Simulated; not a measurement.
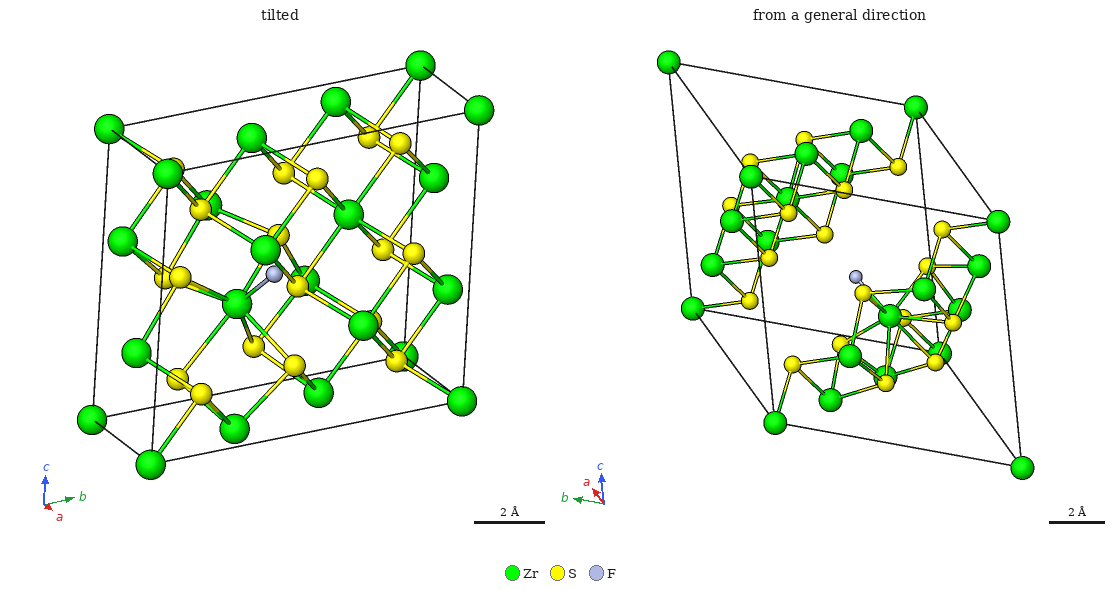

An orthographic ball-and-stick view of the structure, slightly off an axis and from a general direction. The supercell is outlined; an atom on or near a face, edge or corner is repeated at each equivalent position. The host is ZrS₂, in a cell of 27 sites, and the cell carries a charge of -1.

Q: Name the defect and give its surroundings.

A: An interstitial fluorine atom. It is bonded to one Zr at about 2.0 Å. Some metal-metal contacts may not be counted.

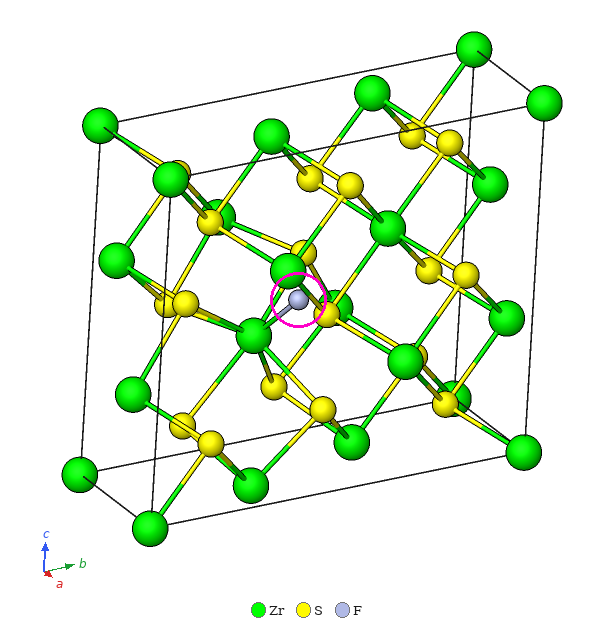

The same cell with a ring at the defect's site.

The atoms were relaxed in the host's cell with the program, DFT PBE, scalar-relativistic, plane waves, PAW.

Timing: the PBE relaxation behind this (28 atoms in its input) needed 99 s of wall time on 4 threads of AMD EPYC 7R43 (Zen 3), with a peak memory of 2.1 GiB. The machine was shared, and the program was a development build.
